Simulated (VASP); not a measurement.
## A series of single points on Ag₂O

System: Ag₂O (Pn-3m, 6 atoms in the cell).
Method: Kohn-Sham DFT of a periodic cell, PBEsol, VASP PAW PBE potentials, recommended, no spin polarisation (VASP 6.6.1).

The 7 runs differ only in the geometry, by an even scaling of the cell at fixed fractional positions. The structure derives from an entry of the Crystallography Open Database.

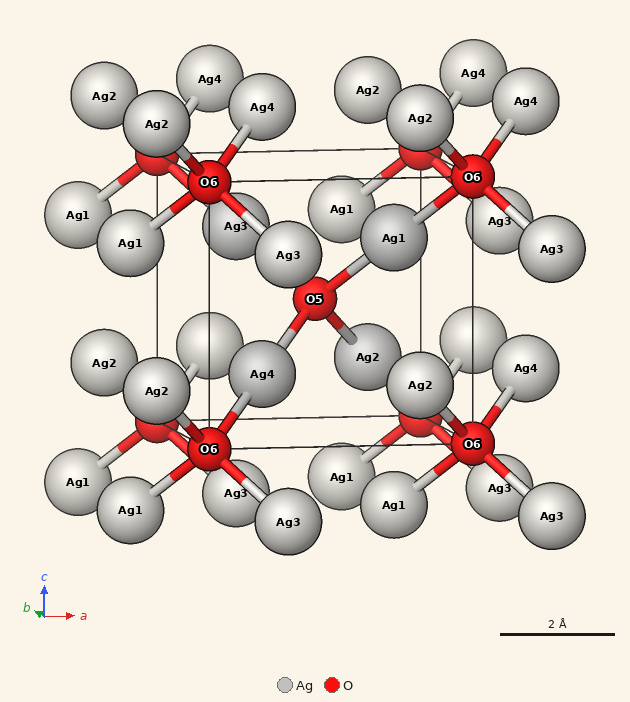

Figure 1. The structure of run 4 (ball-and-stick view of the cell of the calculation, seen slightly off an axis; neighbours outside the cell are drawn fainter; atoms are numbered from 1 in the order of the input).

## INCAR of run 4
```
PREC = Accurate ; ENCUT = 520
EDIFF = 1E-7 ; ISMEAR = -1
SIGMA = 0.05 ; LREAL = False
LASPH = True ; NELM = 60
ALGO = Normal ; ISIF = 2
LWAVE = False ; LCHARG = True
GGA = PS ; LVHAR = True
NBANDS = 37 ; KPAR = 2
```

## KPOINTS of run 4
```
regular mesh
0
Gamma
  6 6 6
```

## POSCAR of run 4
```
Ag2O
1.0
    4.7180000000      0.0000000000      0.0000000000
    0.0000000000      4.7180000000      0.0000000000
    0.0000000000      0.0000000000      4.7180000000
Ag O
4 2
Direct
    0.7500000000      0.2500000000      0.7500000000
    0.7500000000      0.7500000000      0.2500000000
    0.2500000000      0.7500000000      0.7500000000
    0.2500000000      0.2500000000      0.2500000000
    0.5000000000      0.5000000000      0.5000000000
    0.0000000000      0.0000000000      0.0000000000
```

Command:
```bash
cat potpaw_PBE.64/Ag/POTCAR potpaw_PBE.64/O/POTCAR > POTCAR
mpirun -np 2 vasp_std > vasp.out
```

Run 2 has the same physical settings and fractional positions; its lattice vectors (Å) are:
```
   4.654235    0.000000    0.000000
   0.000000    4.654235    0.000000
   0.000000    0.000000    4.654235
```

## Results, with one run withheld

| run | volume per atom (Å³) | free energy per atom, from the lowest run given (meV) | pressure (GPa) |
| --- | --- | --- | --- |
| 1 | 16.453 | 14.49 | 5.32 |
| 2 | 16.803 | ? | ? |
| 3 | 17.153 | 0.47 | 1.00 |
| 4 | 17.503 | 0.00 | −0.79 |
| 5 | 17.853 | 3.21 | −2.36 |
| 6 | 18.204 | 9.65 | −3.75 |
| 7 | 18.554 | 18.97 | −4.97 |

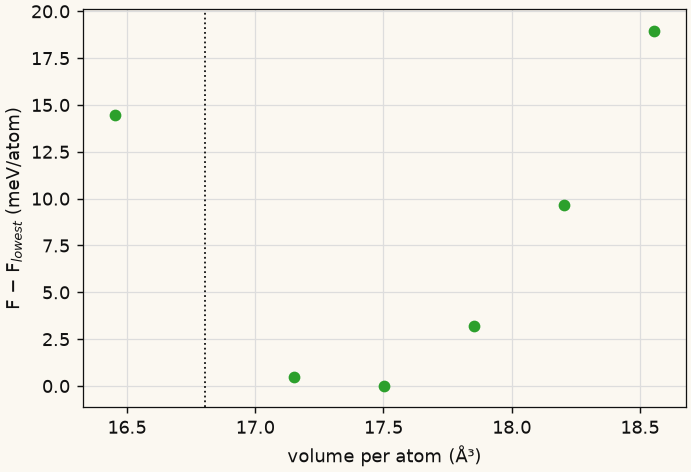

Figure 2. Free energy per atom of the runs given; the dotted line marks run 2.

What should run 2 give?

A cubic polynomial in V^(−2/3) (the Birch–Murnaghan form), fitted to the 6 runs given, misses them by at most 0.01 meV per atom. With x = V^(−2/3) − 0.14781 Å⁻², it reads F = 0.51802 − 1230.4 x + 4.723e+05 x² + 2.0051e+06 x³ (meV per atom). At run 2 it gives 5.12 meV per atom, and the run itself gives 5.13. The slope of the fit gives a pressure −dF/dV of 3.16 GPa there, and the run prints 3.02 GPa. The two needn't agree exactly: the fit is approximate, and the printed stress carries an error of its own. The fit has its minimum at 17.369 Å³ per atom, where V d²F/dV² gives 87.5 GPa: the bulk modulus at this level, since symmetry fixes the shape and the positions.

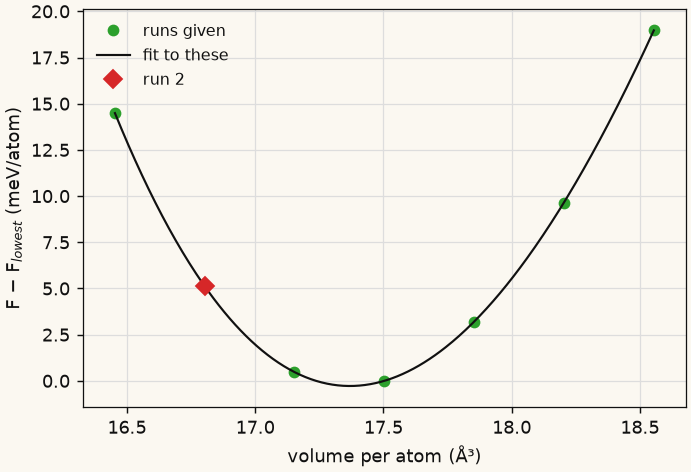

Figure 3. The fit and the withheld run.

## OSZICAR and lines of OUTCAR (run 2)
```
N       E                     dE             d eps       ncg     rms          rms(c)
DAV:   1     0.385933101698E+03    0.38593E+03   -0.28667E+04  1480   0.147E+03
DAV:   2    -0.688989435793E+01   -0.39282E+03   -0.37468E+03  1596   0.339E+02
DAV:   3    -0.277017777463E+02   -0.20812E+02   -0.20573E+02  1600   0.794E+01
DAV:   4    -0.278773171173E+02   -0.17554E+00   -0.17544E+00  1565   0.788E+00
DAV:   5    -0.278784781973E+02   -0.11611E-02   -0.11609E-02  1641   0.623E-01    0.224E+01
DAV:   6    -0.241600120197E+02    0.37185E+01   -0.16770E+01  1764   0.335E+01    0.137E+01
DAV:   7    -0.239712247753E+02    0.18879E+00   -0.20329E+00  1500   0.112E+01    0.974E+00
DAV:   8    -0.240298113528E+02   -0.58587E-01   -0.10946E+00  1535   0.521E+00    0.365E+00
DAV:   9    -0.239359690053E+02    0.93842E-01   -0.25471E-01  1782   0.314E+00    0.683E-01
DAV:  10    -0.239364034975E+02   -0.43449E-03   -0.25408E-02  1495   0.877E-01    0.184E-01
DAV:  11    -0.239363358039E+02    0.67694E-04   -0.43738E-04  1667   0.124E-01    0.131E-01
DAV:  12    -0.239363425001E+02   -0.66962E-05   -0.87339E-05  1525   0.697E-02    0.342E-02
DAV:  13    -0.239363287150E+02    0.13785E-04   -0.40757E-05  2008   0.583E-02    0.128E-02
DAV:  14    -0.239363291693E+02   -0.45435E-06   -0.73910E-06  1520   0.155E-02    0.105E-02
DAV:  15    -0.239363287199E+02    0.44940E-06   -0.15758E-06  1478   0.715E-03    0.112E-03
DAV:  16    -0.239363286173E+02    0.10263E-06   -0.10618E-07   818   0.296E-03    0.709E-04
DAV:  17    -0.239363286540E+02   -0.36661E-07   -0.35486E-08   800   0.130E-03
   1 F= -.23936329E+02 E0= -.23935510E+02  d E =-.163800E-02
[... from OUTCAR:]
  free energy    TOTEN  =       -23.93632865 eV
  energy without entropy =      -23.93469065  energy(sigma->0) =      -23.93550965
 E-fermi :   5.1737     XC(G=0): -11.0198     alpha+bet :-10.5923
  free  energy   TOTEN  =       -23.9363286540 eV
  energy  without entropy=      -23.9346906495  energy(sigma->0) =      -23.93550965
```

Wall-clock times with 6 atoms in the input: PBEsol equation of state (6 runs), 28 to 33 s each; PBEsol single point, 34 s. They ran on 2 MPI ranks of Intel Xeon Platinum 8488C (Sapphire Rapids). The times give a sense of scale, and aren't a controlled comparison. The hosts were shared with other jobs, which can slow a run.
